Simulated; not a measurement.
**Run report: MoS$_{2}$, single-point calculation**

The run: single-point calculation of MoS$_{2}$ (12 atoms in the cell). Method and program: DFT PBE+D3(BJ), scalar-relativistic, plane waves, PAW, no spin polarisation.

The structure derives from an entry of the Crystallography Open Database. It belongs to a series of runs on one base structure; here: all atoms moved at random, sigma 0.15 A a component, cell strained at random, sigma 0.01. Figures and captions count atoms from 1; the log counts them from 0 in places.

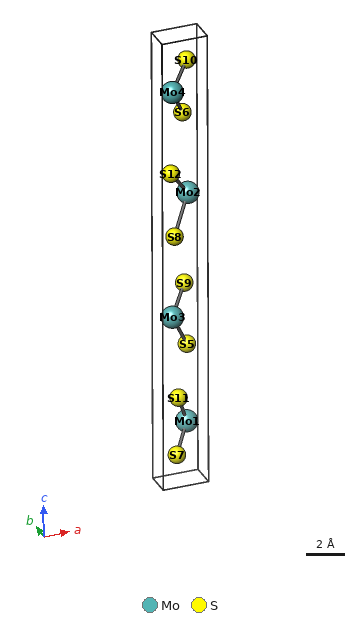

*The structure (ball-and-stick view of the cell of the calculation, set on other vectors, seen slightly off an axis; atoms are numbered from 1 in the order of the input). An atom can appear more than once, as a periodic image.*

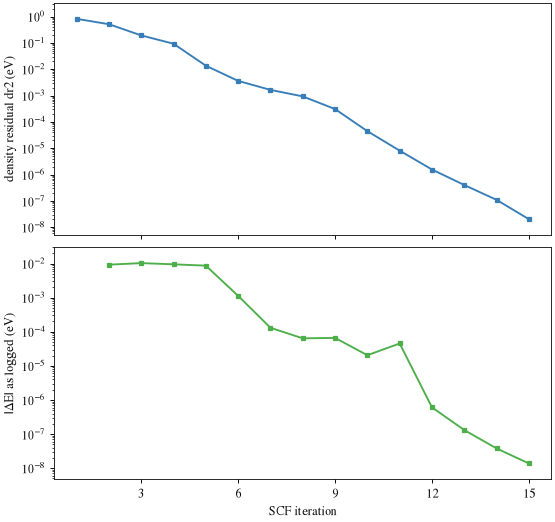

*Convergence of the self-consistent field: density residual dr2 and size of the energy change against the SCF iteration.*

The residual falls at every step.

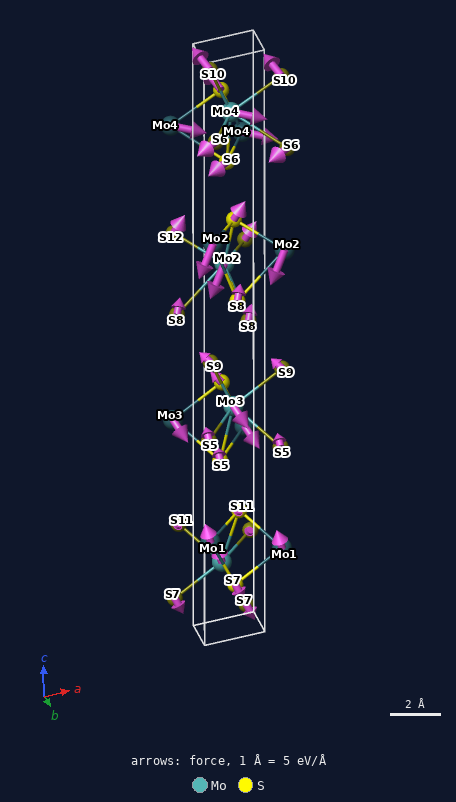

*Forces on the atoms as pink arrows (ball-and-stick view of the cell of the calculation, seen at an oblique angle; neighbours outside the cell are drawn fainter; atoms are numbered from 1 in the order of the input).*

The largest act on Mo2 (7.94 eV/Å); Mo4 (7.51 eV/Å); S10 (6.86 eV/Å); S6 (6.15 eV/Å), among others. The geometry is not a stationary point of this energy.

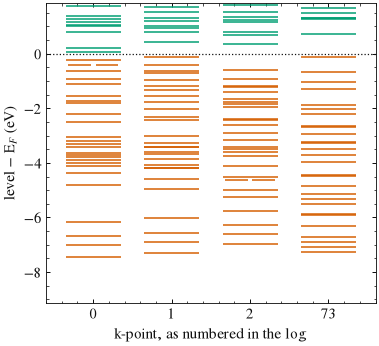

*Kohn–Sham levels near the Fermi level (dotted) at the few k-points that the log prints; levels within 0.02 eV of each other stand side by side.*

The system is metallic on the full mesh.

These pictures come from the run below.

**Input**
```yaml
crystal:
  lattice:
    - [3.1210864286, -0.0305907613, 0.0355393024]
    - [-1.5870355907, 2.7502547388, -0.0106669059]
    - [0.2728796759, 0.0629735104, 24.2354413236]
  atoms:
    - { symbol: Mo, position: [0.3477577947, 0.6711669374, 0.1243432262] }
    - { symbol: Mo, position: [0.3935497964, 0.6764644987, 0.6359646225] }
    - { symbol: Mo, position: [0.6062184235, 0.3194249284, 0.3738874061] }
    - { symbol: Mo, position: [0.5778786228, 0.2859641174, 0.8789957236] }
    - { symbol: S, position: [0.3280492355, 0.6481064524, 0.2978674371] }
    - { symbol: S, position: [0.4174675583, 0.7887469195, 0.8144847509] }
    - { symbol: S, position: [0.6423883261, 0.2757626057, 0.0647250834] }
    - { symbol: S, position: [0.6735858297, 0.3318294416, 0.5533868562] }
    - { symbol: S, position: [0.3449381982, 0.7056836862, 0.4340637562] }
    - { symbol: S, position: [0.3471242083, 0.6556992833, 0.9350551587] }
    - { symbol: S, position: [0.705732379, 0.2943907253, 0.1916797595] }
    - { symbol: S, position: [0.6153096275, 0.3467604042, 0.6955462195] }
basis:
  ecutwfc: 420
kpoints:
  mp_grid: { grid: [12, 12, 1] }
hamiltonian:
  xc: pbe
  dispersion: d3bj
scf:
  occupations: { method: gaussian, width: 0.05 }
output:
  forces: true
  stress: true
  eigenvalues: true
```

Command:
```bash
dft run input.yaml --threads 2 --pin off --max-ram 5120MiB --backend cpu --events-out ev --progress --plain --runs-dir out
```

**Output**
```
Engine: dft, x86_64-unknown-linux-gnu
Pseudopotentials: kind: paw
Pseudopotential: Mo, paw, valence charge 14, recommended cutoff 420 eV (normal), Mo.paw
Pseudopotential: S, paw, valence charge 6, recommended cutoff 420 eV (normal), S.paw
Functional definition: PBE
  parameter kappa = 0.804
  parameter beta = 0.06672455060314922
  exchange = pbe_x(kappa = kappa, mu = beta*pi^2/3)
  correlation = pbe_c(beta = beta)
Crystal: 12 atoms, lattice volume = 206.827 Å³
Basis set: ecut = 420 eV, 4019 PW (Γ), exchange–correlation on 48×48×360 points (8 copies of the dense FFT grid, shifted against one another)
Bands: 64, of which v1, the nominal top of the filled ones, is band 52 counted from 1 (51 counted from 0)
Symmetry: 1 space group operations
Space group: P1 (ITA 1), of the structure as read, at distance tolerance 5.9e-5 Å
k-points: 74 of 144 (time reversal used)
Non-local potential: Mo, projectors of the file, l = 0: 3, l = 1: 2, l = 2: 2, l = 3: 1
Non-local potential: S, projectors of the file, l = 0: 2, l = 1: 2, l = 2: 2
PAW form: soft (Blöchl's): semilocal exchange-correlation on the pseudo side does not see the compensation charge
PAW one-centre angular grid: Mo, 590 points (default); XC on 64 Gauss nodes
PAW one-centre angular grid: S, 110 points (default); XC on 64 Gauss nodes
Initial density: superposition of atomic densities (neutral atoms: chi_scale 0, normalization atom), corrected by the library's trained network
Initial wavefunctions: pseudopotential atomic-orbital guess
Functional: x = pbe(κ = 0.804, μ = 0.2195149727645171), c = pbe(β = 0.06672455060314922)
SCF iter   1: F=—  HF=-27050.477181 eV  |F-HF|=—  |Δ(HF+E_count)|=         —  Δρ=7.74e-3  dr2=8.17e-1  ethr=1.77e-3  ⟨swp⟩=6.2  Hψ=18349  notcnv=0  defer=1
preconditioner: auto → Kerker (q_TF=auto, 2.433 Å⁻¹)  [metal: Δε(μ)=0.025 eV  Ē_g=7.579 eV  σ=0.050 eV  W_gap=0.27  n_scr=54 (ndim 8)  ℏωp=21.9 eV  f_vac=0.007  D(μ)=0.97/eV (n_scr^D=6)]
SCF iter   2: F=—  HF=-27050.467894 eV  |F-HF|=—  |Δ(HF+E_count)|=   9.29e-3  Δρ=4.41e-3  dr2=5.11e-1  ethr=7.86e-4  ⟨swp⟩=1.0  Hψ=5476  notcnv=0  defer=6
SCF iter   3: F=—  HF=-27050.457572 eV  |F-HF|=—  |Δ(HF+E_count)|=   1.03e-2  Δρ=1.21e-3  dr2=1.92e-1  ethr=4.91e-4  ⟨swp⟩=1.3  Hψ=4379  notcnv=0  defer=12
SCF iter   4: F=—  HF=-27050.448074 eV  |F-HF|=—  |Δ(HF+E_count)|=   9.50e-3  Δρ=1.15e-3  dr2=9.26e-2  ethr=1.85e-4  ⟨swp⟩=1.4  Hψ=4461  notcnv=0  defer=34
SCF iter   5: F=—  HF=-27050.439389 eV  |F-HF|=—  |Δ(HF+E_count)|=   8.68e-3  Δρ=6.70e-4  dr2=1.36e-2  ethr=8.91e-5  ⟨swp⟩=1.4  Hψ=5518  notcnv=0  defer=338
SCF iter   6: F=—  HF=-27050.438260 eV  |F-HF|=—  |Δ(HF+E_count)|=   1.13e-3  Δρ=2.67e-4  dr2=3.60e-3  ethr=1.31e-5  ⟨swp⟩=1.2  Hψ=4367  notcnv=0  defer=121
automatic band count: iteration 6 solves 61 bands in place of 64: the levels show a gap, and the empty bands left out lie too high to hold charge; the band table lists the bands solved (type scf.n_extra_bands for more)
SCF iter   7: F=—  HF=-27050.438129 eV  |F-HF|=—  |Δ(HF+E_count)|=   1.31e-4  Δρ=1.17e-4  dr2=1.64e-3  ethr=3.46e-6  ⟨swp⟩=1.2  Hψ=4343  notcnv=0  defer=121
SCF iter   8: F=—  HF=-27050.438065 eV  |F-HF|=—  |Δ(HF+E_count)|=   6.41e-5  Δρ=7.75e-5  dr2=9.31e-4  ethr=1.57e-6  ⟨swp⟩=1.0  Hψ=4325  notcnv=0  defer=121
SCF iter   9: F=—  HF=-27050.437999 eV  |F-HF|=—  |Δ(HF+E_count)|=   6.60e-5  Δρ=6.27e-5  dr2=3.07e-4  ethr=8.95e-7  ⟨swp⟩=1.0  Hψ=4326  notcnv=0  defer=121
SCF iter  10: F=—  HF=-27050.437979 eV  |F-HF|=—  |Δ(HF+E_count)|=   2.05e-5  Δρ=3.26e-5  dr2=4.46e-5  ethr=2.96e-7  ⟨swp⟩=1.4  Hψ=4396  notcnv=0  defer=121
SCF iter  11: F=—  HF=-27050.437933 eV  |F-HF|=—  |Δ(HF+E_count)|=   4.53e-5  Δρ=1.57e-5  dr2=8.11e-6  ethr=4.28e-8  ⟨swp⟩=1.4  Hψ=4562  notcnv=0  defer=138
SCF iter  12: F=—  HF=-27050.437933 eV  |F-HF|=—  |Δ(HF+E_count)|=   6.05e-7  Δρ=7.67e-6  dr2=1.56e-6  ethr=7.80e-9  ⟨swp⟩=1.9  Hψ=4824  notcnv=0  defer=138
SCF iter  13: F=—  HF=-27050.437933 eV  |F-HF|=—  |Δ(HF+E_count)|=   1.31e-7  Δρ=3.76e-6  dr2=4.02e-7  ethr=1.50e-9  ⟨swp⟩=2.0  Hψ=5056  notcnv=0  defer=138
SCF iter  14: F=—  HF=-27050.437933 eV  |F-HF|=—  |Δ(HF+E_count)|=   3.79e-8  Δρ=1.71e-6  dr2=1.10e-7  ethr=3.87e-10  ⟨swp⟩=2.0  Hψ=4829  notcnv=0  defer=138
SCF iter  15: F=-27050.437933 eV  HF=-27050.437933 eV  |F-HF|=1.73e-8  |Δ(HF+E_count)|=   1.37e-8  Δρ=8.63e-7  dr2=2.03e-8  ethr=9.62e-11  ⟨swp⟩=8.6  Hψ=15367  notcnv=0
SCF 1 converged in 15 iterations: F = -27050.437933 eV  dr2 = 2.03e-8
  greatest PAW one-centre occupation: 0.998 electrons in one spin orbital (limit 2), on the Mo atom at site 3 (counted from 0), in its partial waves of l = 0
SCF converged after 15 iterations
Free energy (F): -27050.437933 eV
Harris-Foulkes:  -27050.437933 eV  (|F-HF|=1.73e-8)
Internal energy: -27050.437115 eV  (E = F + TS)
E sigma→0 (E₀):  -27050.437524 eV
Entropy (-TS):   -0.000818 eV (-0.068 meV/atom)
Fermi energy:    11.715781 eV
--- Per-component energies (eV) ---
  E_band       = -565.241141
  E_kinetic    = 2640.027058
  E_local      = -7601.053700  (includes V_loc(G=0)·N_el)
  E_nonlocal   = 801.604487
  E_hartree    = 2917.506884
  E_xc         = -1517.415824
  E_vxc        = -1624.597665  (∫ρ·V_xc dr)
  E_paw        = -17608.314851  (= ΣΔE_a)
  E_vpaw       = -616.234000  (= ΣTr[D̂ρ^β])
  E_aug_tail   = 0.000179  (compensation charges beyond the density's cutoff)
  E_ewald      = -6677.510261
  E_disp       = -5.281085  (pairwise vdW)
  E_smearing   = -0.000818  (= −TS)
  E_closure    = -0.000000  (closes the sum)
  Σ components = -27050.437933   (vs F -27050.437933, Δ=0.00e0)
--- Forces (eV/Å), atoms counted from 1 ---
  atom   1  Mo     1.08953422    -3.14028375     2.96168209
  atom   2  Mo    -4.41368332     0.82382538    -6.54921045
  atom   3  Mo     2.50051404     1.71088747    -4.89105813
  atom   4  Mo     5.43799096     4.96412143    -1.48371452
  atom   5  S     -0.83557957     0.01825186     3.06421294
  atom   6  S     -1.17063661    -4.69848561    -3.78401219
  atom   7  S      0.25015167     2.43661443    -2.81323493
  atom   8  S      0.60225656     0.28042851     3.58428541
  atom   9  S     -1.56583560    -1.73496899     2.07076033
  atom  10  S     -4.27450977    -0.29513465     5.35099981
  atom  11  S     -1.40182120     0.70506288    -0.46934473
  atom  12  S      3.78161957    -1.07031579     2.95861077
  max |Σ_I F_I| component: 2.36e-5 eV/Å
--- Stress (GPa, compression-positive) ---
        3.949381      -4.191271      -2.435328
       -4.191271       9.396069      -0.294874
       -2.435328      -0.294874       8.737618
  P = ⅓ Tr σ = 7.3610 GPa (73.610 kbar)
--- Band table (eV; the first three rows and the last of 74) ---
  k-point 0: bands = ["-50.0637", "-50.0435", "-49.9195", "-49.8348", "-24.2821", "-24.2821", "-24.2156", "-24.1452", "-24.0367", "-23.9975", "-23.9627", "-23.9139", "-23.8865", "-23.8703", "-23.7331", "-23.6660", "-3.8593", "-3.7246", "-3.3602", "-3.1482", "-2.5572", "-2.0322", "-1.9553", "-1.7480", "4.2725", "4.6967", "5.0181", "5.5644", "6.9037", "7.3479", "7.6109", "7.7278", "7.8138", "7.9128", "7.9898", "8.0876", "8.3102", "8.3895", "8.4997", "8.6659", "9.2122", "9.4874", "9.8954", "9.9847", "10.1548", "10.6007", "10.7963", "11.0841", "11.2833", "11.2961", "11.4909", "11.7639", "11.9344", "12.5226", "12.7119", "12.7636", "12.8911", "12.9897", "13.0926", "13.4646", "13.8155"]
  k-point 1: bands = ["-50.0607", "-50.0406", "-49.9166", "-49.8316", "-24.2814", "-24.2769", "-24.2106", "-24.1421", "-24.0659", "-24.0220", "-23.9700", "-23.9357", "-23.8967", "-23.8882", "-23.7474", "-23.6788", "-3.7400", "-3.6107", "-3.2600", "-3.0569", "-2.5059", "-2.0070", "-1.9037", "-1.7024", "4.4047", "4.8142", "5.1359", "5.6846", "6.7651", "7.1175", "7.5136", "7.5393", "7.6409", "7.8414", "8.0433", "8.1219", "8.2847", "8.3123", "8.4564", "8.6860", "9.2971", "9.3904", "9.6760", "9.9621", "10.1605", "10.3937", "10.5353", "10.7585", "11.0104", "11.0874", "11.2961", "11.5868", "12.1474", "12.4978", "12.6501", "12.7203", "12.9002", "13.0165", "13.2327", "13.4190", "13.7360"]
  k-point 2: bands = ["-50.0524", "-50.0327", "-49.9089", "-49.8229", "-24.2861", "-24.2657", "-24.1980", "-24.1429", "-24.1364", "-24.0914", "-23.9915", "-23.9888", "-23.9409", "-23.9202", "-23.7794", "-23.7096", "-3.4017", "-3.2849", "-2.9780", "-2.8025", "-2.3627", "-1.9480", "-1.7546", "-1.5529", "4.7540", "5.1116", "5.4255", "5.9471", "6.4763", "6.7075", "7.0744", "7.0919", "7.1956", "7.5834", "7.9505", "8.1151", "8.2139", "8.3054", "8.5394", "8.7993", "9.0973", "9.2799", "9.3081", "9.7615", "9.8797", "9.9489", "10.0549", "10.2989", "10.5089", "10.5426", "10.7790", "11.1025", "12.0618", "12.3967", "12.4970", "12.8715", "12.9450", "13.0711", "13.2331", "13.4911", "13.6193"]
  k-point 73: bands = ["-50.0197", "-50.0002", "-49.8759", "-49.7870", "-24.4709", "-24.4202", "-24.3853", "-24.3182", "-24.1990", "-24.1327", "-24.0956", "-24.0655", "-24.0216", "-24.0095", "-23.8420", "-23.8087", "-1.9419", "-1.8378", "-1.7515", "-1.7101", "-1.4185", "-1.3939", "-0.8610", "-0.4090", "4.4587", "4.6383", "4.8224", "5.0080", "5.3946", "5.8180", "5.8521", "6.2126", "6.3734", "6.5737", "6.8702", "7.2359", "7.2625", "7.7485", "7.9911", "8.2392", "8.4431", "8.4916", "8.7649", "9.0342", "9.0779", "9.5058", "9.6896", "9.8447", "10.4105", "10.6785", "11.0516", "11.5825", "12.4534", "12.9701", "13.0087", "13.0359", "13.2195", "13.4053", "13.5593", "13.6307", "13.8731"]
```

**Results in brief**

```csv
quantity,value
outcome,converged
space group (tolerance 0.01 Å),P1 (1)
electrons treated,104
free energy,−27050.4379 eV
Fermi energy,11.716 eV
gap on the k-point mesh,none (metallic)
pressure,7.36 GPa
largest force (length of the vector),7.940 eV/Å
hardware,"2 threads of Intel Xeon @ 2.90GHz (Ice Lake), 192 GiB of memory available, shared host"
wall time,44 s (CPU time 87 s)
peak memory,0.95 GiB
```
